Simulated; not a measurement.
Given this structure:

```cif
data_structure
_symmetry_space_group_name_H-M 'F m -3 m'
_symmetry_Int_Tables_number 225
_cell_length_a 5.5160
_cell_length_b 5.5160
_cell_length_c 5.5160
_cell_angle_alpha 90.000
_cell_angle_beta 90.000
_cell_angle_gamma 90.000
_cell_volume 167.83
loop_
_atom_site_label
_atom_site_type_symbol
_atom_site_symmetry_multiplicity
_atom_site_Wyckoff_symbol
_atom_site_fract_x
_atom_site_fract_y
_atom_site_fract_z
_atom_site_occupancy
Tb1 Tb 4 a 0.00000 0.00000 0.00000 1
S1 S 4 b 0.50000 0.00000 0.00000 1
```

Question: Characterise the structure given above.

Answer: The formula is TbS. Its lattice is face-centred cubic, its space group Fm-3m (No. 225). This arrangement goes by the name rock salt (NaCl type). Cell content 4 Tb, 4 S; Z = 4. The polyhedra are TbS6 octahedra; they share corners and edges. The neighbours of Tb are six S in an octahedral arrangement at 2.76 Å. Around each S lie six Tb in an octahedral arrangement at 2.76 Å. The bonds build a three-dimensional framework.

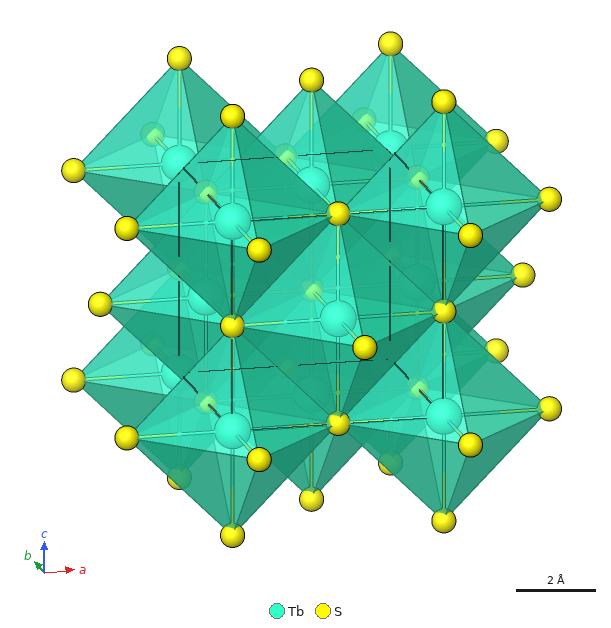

A polyhedral rendering, viewed slightly off an axis. The lines enclose the conventional unit cell; boundary atoms appear with their images. Some neighbours outside the box are added.

The initial geometry was a structure as deposited in the Crystallography Open Database. Earlier steps of the study may have refined or changed the cell and positions. It went into a calculation with the program.

The run behind this (2 atoms in its input) took 2.6 min on one thread of Arm Neoverse V1, with a peak memory of 0.87 GiB. Command: `dft run input.yaml --threads 1 --pin off --max-ram 3072MiB --backend cpu --events-out ev --progress --plain --runs-dir out`. The host was shared with other jobs. The program was a development build.
